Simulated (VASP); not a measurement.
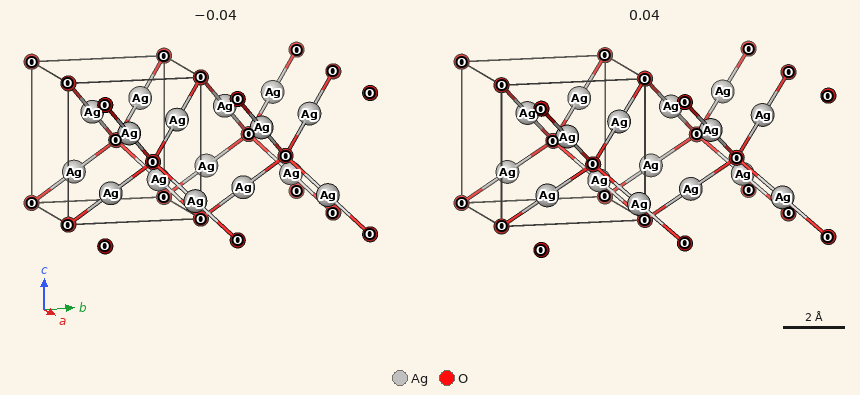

Solid Ag2O (set up in P4_2/nnm), held at several strains, with the atoms relaxed (per unit of the tabulated number the cell is strained by 1.0 along b, 1.0 along a). The picture shows the first and the last member. The picture is a ball-and-stick view of the cell of the calculation, repeated 2 × 2 × 1 with one cell outlined, seen slightly off an axis.

Computed with VASP 6.6.1: PBE, VASP PAW PBE potentials, recommended. Settings: plane-wave cutoff 520 eV; k-point mesh 5 × 5 × 5; occupations fermi-dirac; smearing width 0.05 eV; no spin polarisation.

```
strain  energy (meV/atom)
 −0.04              78.38
 −0.02              29.80
 −0.01              12.73
   0.0               0.00
  0.01                  ?
  0.02             −13.76
  0.04             −13.81
```

> Fill in the missing row.

A parabola through three neighbouring rows (−0.01, 0.0, 0.02) gives, with Lagrange weights, (−0.3333)(12.73) + (1.0000)(0.00) + (0.3333)(−13.76) = −8.83 meV/atom. The calculation gives −8.75 meV/atom. The estimate is 0.08 meV/atom too low. The lowest tabulated energy lies at 0.04, so the unstrained cell isn't a minimum along this strain at this level. From the first member to the last: Ag–O 1.989 → 2.098 Å.

The whole series:

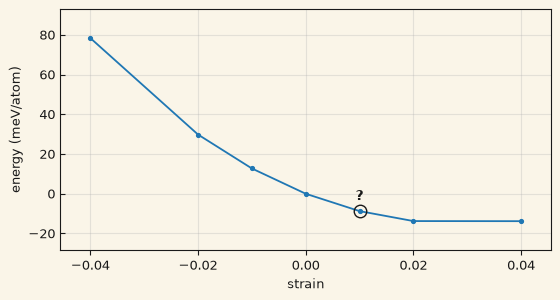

Run times: 7 timed runs behind this (PBE relaxation; inputs of 6 atoms) took 43 to 50 s of wall time each (median 45 s), on one MPI rank of Intel Xeon Platinum 8559C (Emerald Rapids). Launch command: `mpirun -np 1 vasp_std > vasp.out`. The hosts were shared with other jobs.
